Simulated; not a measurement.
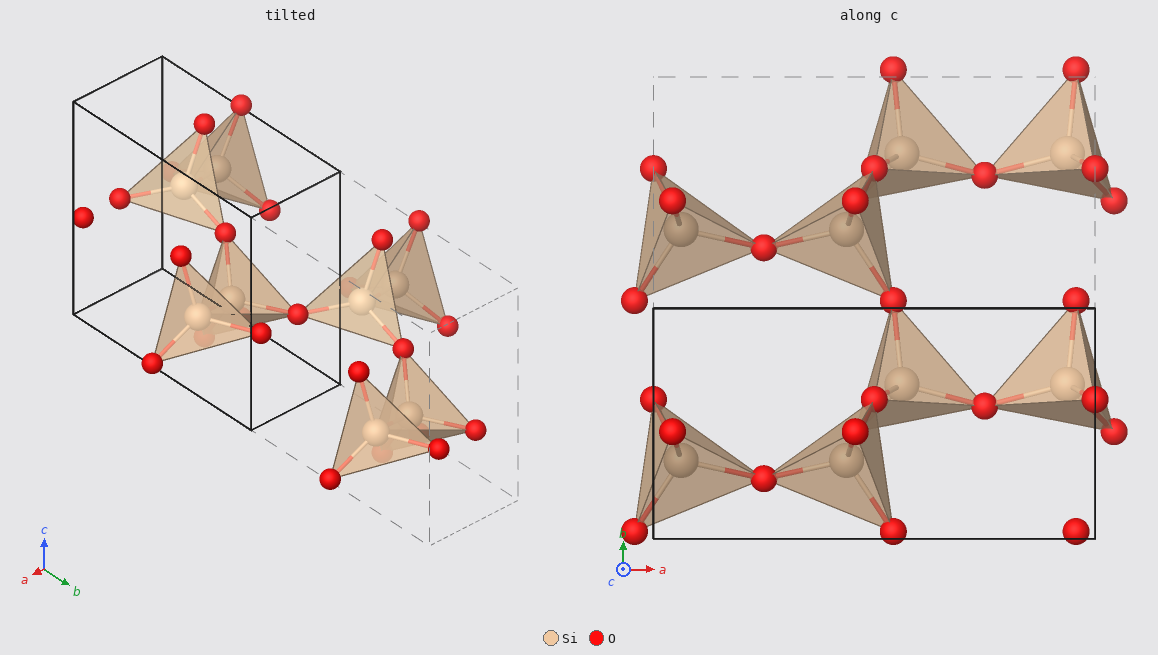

Polyhedral representation of a periodic structure, projected slightly off an axis and along the c axis. The structure is repeated 1×2×1 times; solid lines mark one simulation cell. A few atoms beyond the faces are included.

The run was set up as follows:
```yaml
crystal:
  lattice:
    - [8.2528130369, 0.0, 0.0]
    - [0.0, 4.3812231902, 2.4787337615]
    - [0.0, -4.3812231902, 2.4787337615]
  atoms:
    - { symbol: Si, position: [0.9373571452, 0.669001799, 0.3399606048] }
    - { symbol: Si, position: [0.4373571452, 0.3399606048, 0.669001799] }
    - { symbol: Si, position: [0.5626428548, 0.669001799, 0.3399606048] }
    - { symbol: Si, position: [0.0626428548, 0.3399606048, 0.669001799] }
    - { symbol: O, position: [0.0, 0.6037241697, 0.6037241697] }
    - { symbol: O, position: [0.5430912497, 0.0320757776, 0.4643017297] }
    - { symbol: O, position: [0.25, 0.2607943965, 0.575082432] }
    - { symbol: O, position: [0.4569087503, 0.4643017297, 0.0320757776] }
    - { symbol: O, position: [0.75, 0.575082432, 0.2607943965] }
    - { symbol: O, position: [0.0430912497, 0.4643017297, 0.0320757776] }
    - { symbol: O, position: [0.5, 0.6037241697, 0.6037241697] }
    - { symbol: O, position: [0.9569087503, 0.0320757776, 0.4643017297] }
basis:
  ecutwfc: 420
kpoints:
  mp_grid: { grid: [4, 6, 6] }
hamiltonian:
  xc: lda
scf:
  occupations: { method: fixed }
output:
  eigenvalues: true
phonons:
  method: dfpt
  dielectric: true
  rigid_motions: translations
```
Run as:
```sh
dft run input.yaml --threads 4 --pin off --max-ram 12288MiB --backend cpu --events-out ev --progress --plain --runs-dir out
```

Results below were computed with DFT LDA, scalar-relativistic, plane waves, PAW; the settings were a cutoff energy of 420 eV, a 4×6×6 grid in reciprocal space, no spin polarisation.

Question: Classify it as metallic or gapped, with the value.

Answer: An insulator at this level, with a gap of 5.63 eV on the k-mesh (the true edges may lie between mesh points, so the gap can be somewhat smaller).

Question: How large is ε∞?

Answer: ε∞ averages 2.2.

Origin of the cell: a structure listed in the Materials Project. Earlier steps of the study, as a rule a relaxation of our own, may have changed the cell and positions, so they can lie some per cent off the listed ones. A calculation with the program used it as input.

The LDA phonon run behind this took 4.8 min on 4 threads of Intel Xeon Platinum 8259CL (Skylake/Cascade Lake), with a peak memory of 2.5 GiB. The host was shared, and the program was a development build.
